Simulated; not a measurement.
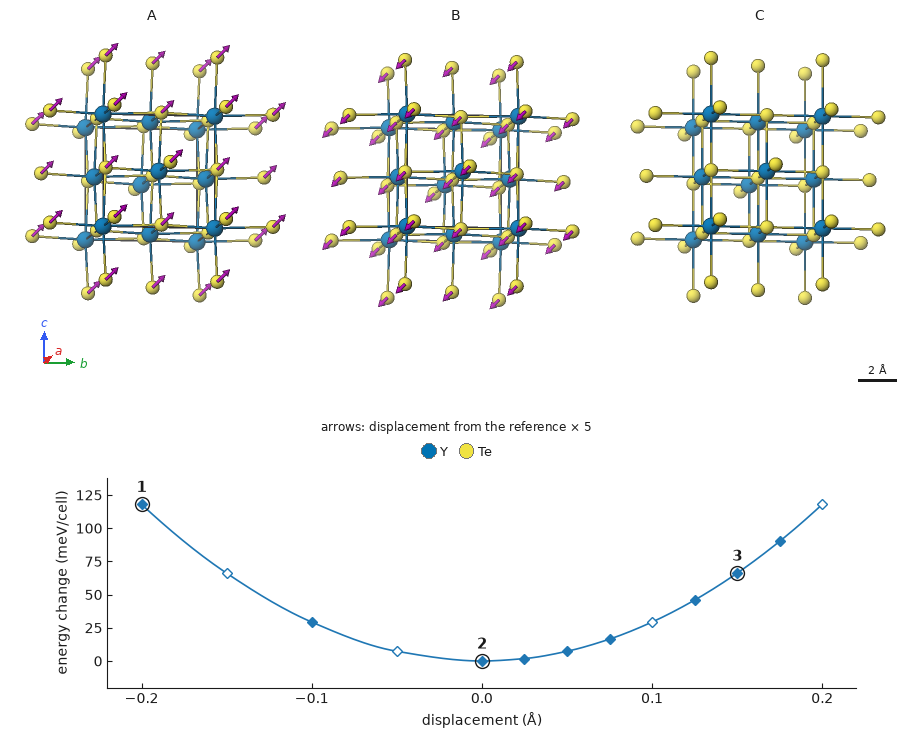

A scan of a crystal of YTe (Fm-3m): the whole Te sublattice is shifted rigidly, towards the nearest copy of atom 2 (Te) at 4.310 Å, all else fixed. The frames are shuffled; the numbered points of the plot belong to them. Hollow markers are points alike by symmetry, not computed again. The picture is a ball-and-stick view of the conventional cell (4 times the calculation's cell), seen along the a axis, with a slight tilt. Purple arrows: displacements from the reference. Lengths and directions refer to the drawn axes.

Level of theory: DFT PBEsol, scalar-relativistic, plane waves, PAW. Settings: plane-wave cutoff 420 eV; k-point mesh 14 × 14 × 14; occupations gaussian; smearing width 0.15 eV; no spin polarisation. Energies (free energies at the smearing named) are counted from the cell as listed in its source, which wasn't relaxed.

### Match the frames to the points.

Point 1 is frame A (the displacement −0.20 Å, 118.0 meV/cell); 2 is frame C (the displacement 0.00 Å, 0.0 meV/cell); 3 is frame B (the displacement 0.15 Å, 66.1 meV/cell). The lowest computed point lies at the displacement 0.00 Å (0.0 meV/cell). At the ends of the scan the energy is 118.0 meV/cell (−0.20 Å) and 118.0 meV/cell (0.20 Å). A fit over the points gives a curvature at zero of about 5.9 eV/Å² per cell. The well is symmetric. At the highest point the shortest interatomic distance is 2.91 Å, against 3.05 Å in the reference. The distortion takes the space group from Fm-3m to Imm2.

Cost: 9 of the runs behind this (PBEsol single point; inputs of 2 atoms) took 5.9 to 90 s of wall time each (median 59 s), on one thread of Arm Neoverse N1 or Arm Neoverse V2. Launch command: `dft run input.yaml --threads 1 --pin off --max-ram 2560MiB --backend cpu --events-out ev --progress --plain --runs-dir out`. The hosts were shared with other jobs. The program was a development build.
